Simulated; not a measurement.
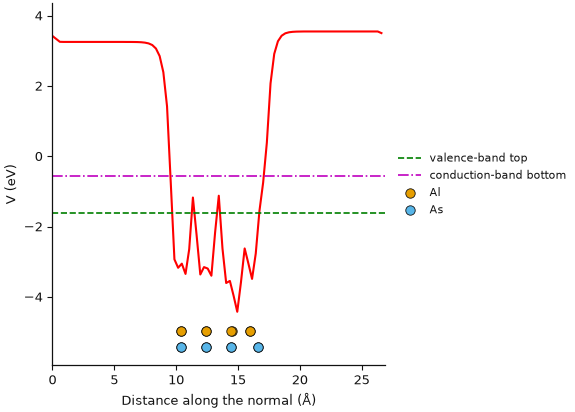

What does the plot show?

Plane-averaged electrostatic potential energy of an electron across the slab; circles at the bottom mark the heights of the atoms. System: a (110) slab cut from AlAs (F-43m), ended by AlAs planes, 16 atoms in the cell, the slab at its places in the relaxed adsorbed structure. Level of theory: DFT PBE+D3(BJ), scalar-relativistic, plane waves, PAW, no spin polarisation, 2×3×1 k mesh, 420 eV cutoff, Gaussian smearing of 0.05 eV.

From the vacuum level at the right face the ionisation potential is 5.15 eV and the electron affinity 4.12 eV; at the left face they are 4.85 and 3.83 eV. The slab's gap, their difference before rounding, is 1.03 eV. The vacuum levels differ by 0.30 eV, so the slab carries a dipole along its normal. The outermost atoms are 6.3 Å apart, which leaves 20.6 Å of vacuum in a cell 26.9 Å high.

The atoms aren't at rest in this cell (largest force 1.7 eV/Å), so the relaxed material can differ.

The PBE+D3(BJ) single point behind this (16 atoms in its input) took 14 s on 4 threads of Arm Neoverse V2, with a peak memory of 1.9 GiB. The host was shared, so the time is rough. The program was a development build.
